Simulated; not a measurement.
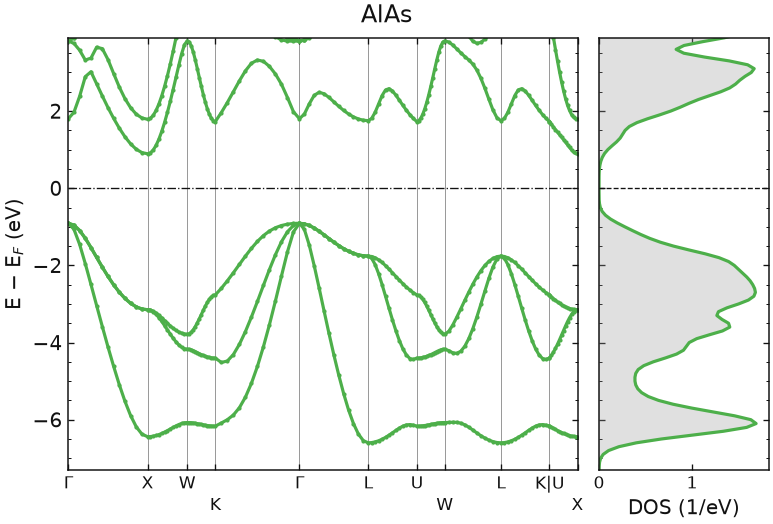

Band structure and density of states. Energies are counted from the Fermi level. The DOS curve is built from the levels of the k mesh with Gaussians 0.55 eV wide, which also blur the band edges; ripples of that width can come from the mesh.

The material is zincblende AlAs, space group F-43m (No. 216), 2 atoms in the primitive cell; cubic a = 5.661 Å.

Level of theory: r2SCAN, built-in PAW, no spin polarisation, no spin-orbit coupling, 8×8×8 k mesh, 500 eV cutoff, Fermi-Dirac smearing of 0.05 eV.

What does the band structure say about the gap?

The material is gapped. The gap along this path is 1.80 eV and indirect, from the valence-band top at Γ to the conduction-band bottom at X; the smallest direct gap is 2.71 eV, at Γ.

How many bands meet at the valence-band top?

Three bands meet at the valence-band top at Γ: it is triply degenerate (spin aside).

How much do the top valence band and the lowest conduction band disperse along the path?

The top valence band spans 2.9 eV and the lowest conduction band 2.9 eV.

Spin-orbit coupling is left out, which matters for As. The PAW data sets were made with another functional. LDA, GGA and most meta-GGA functionals understate gaps.

The r2SCAN band structure behind this (2 atoms in its input) took 14 s on 2 threads of Intel Xeon at 2.5 GHz (Skylake/Cascade Lake), with a peak memory of 0.45 GiB. Launch command: `dft run input.yaml --threads 2 --pin off --max-ram 5632MiB --backend cpu --events-out ev --progress --plain --runs-dir out`. The host was shared with other jobs. The program was a development build.
